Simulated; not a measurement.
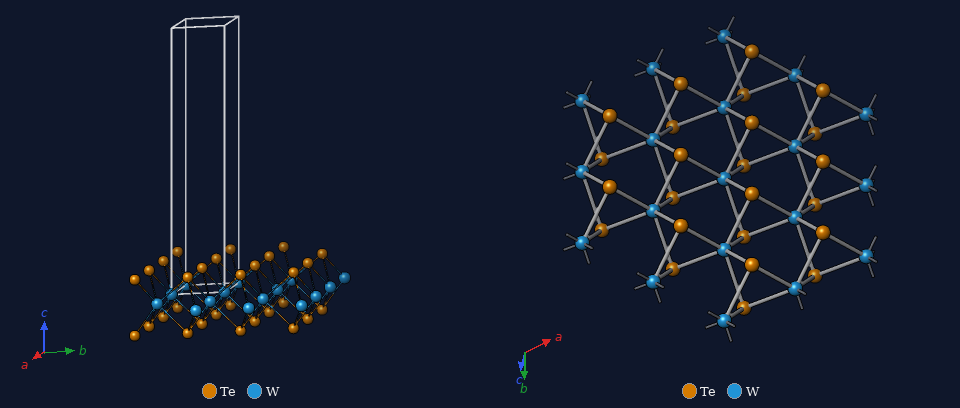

Left: the structure. Right: its underlying net. Nodes are coloured by element. One layer is drawn. Edges to nodes outside the piece are drawn as stubs.

Te2W (space group P-6m2, No. 187): the end point of a relaxation with the program, DFT PBE+D3(BJ), scalar-relativistic, plane waves, PAW.

Bonds are taken as Te–W below 3.1 Å. Simplification: prune 0- and 1-connected atoms, fold 2-connected ones into links.

The result is a binodal (3,6)-connected, two-periodic (layers) net: Te is a 3-connected node; W is a 6-connected node, in the ratio 2:1. It is the net of the trigonal-prismatic layers of 2H-MoS2. The layers lie parallel to (001).

```csv
node,links,point symbol,coordination sequence
Te,3,4^3,3 13 9 24
W,6,4^3.6^12,6 6 18 12
```

Cost: a run of the PBE+D3(BJ) cell relaxation behind this (3 atoms in its input) took 69 s (wall time) on one thread of Intel Xeon Platinum 8375C (Ice Lake). The host was shared with other jobs. The program was a development build.
